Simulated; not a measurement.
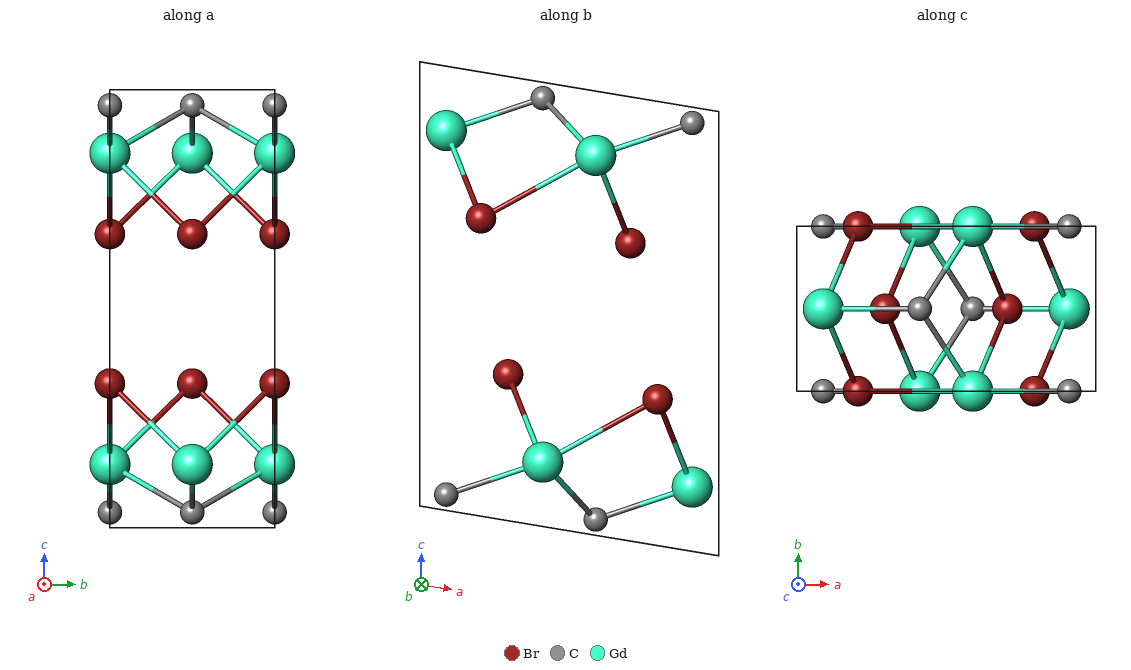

Ball-and-stick drawing of the structure, looking along the a axis, along the b axis and along the c axis. The wireframe shows the conventional unit cell.

Cell: a = 6.99 Å, b = 3.80 Å, c = 10.24 Å, α = 90.00°, β = 99.46°, γ = 90.00°.

Q: Work out the formula from the picture.

A: GdCBr. The cell holds 4 Gd, 4 C, 4 Br, counting shared atoms by their share.

Q: Give the crystal system and centring.

A: Base-centred monoclinic.

Q: What is the Hermann-Mauguin symbol of the space group?

A: C2/m (No. 12), with Br on 4i, C on 4i and Gd on 4i.

Q: What kind of network do the bonds form?

A: The contacts within bonding distance build GdCBr layers parallel to (001).

The model was built from a structure listed in the Materials Project. It is drawn as it came out of a relaxation with DFT PBEsol, scalar-relativistic, plane waves, PAW.

Cost: the PBEsol cell relaxation behind this (6 atoms in its input) took 69 s of wall time on 8 threads of Intel Xeon 6975P-C (Granite Rapids), with a peak memory of 1.4 GiB. The host was shared, so the time is rough. The program was a development build.
